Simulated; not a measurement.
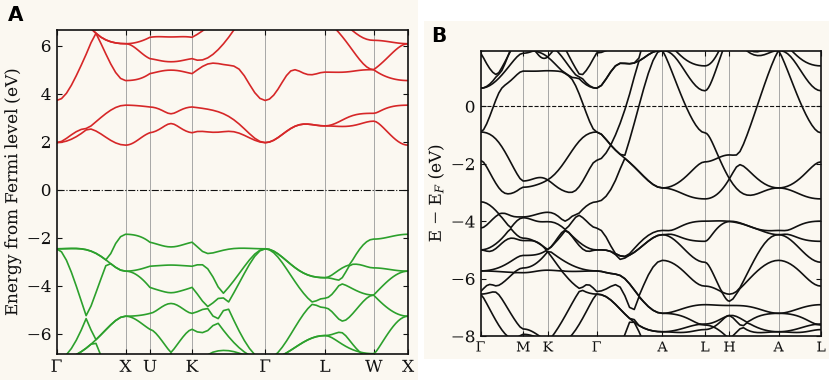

Two computed band structures (energies from the Fermi level, put mid-gap where there is a gap).

> Match each plot to its system.
1. HfO₂, space group Fm-3m, 3 atoms in the cell; PBE, the program
2. TaN, space group P-62m (No. 189), 6 atoms in the cell; PBE, the program

A is 1 (HfO₂: gap 3.7 eV, path Γ–X–U–K–Γ–L–W–X); B is 2 (TaN: metal, path Γ–M–K–Γ–A–L–H–A–L).

Timing: of two timed runs behind this (inputs of 3 to 6 atoms), the shorter needed 36 s of wall time and the longer 47 s, on 1 to 2 threads of Arm Neoverse V1. The hosts were shared with other jobs. The program was a development build.
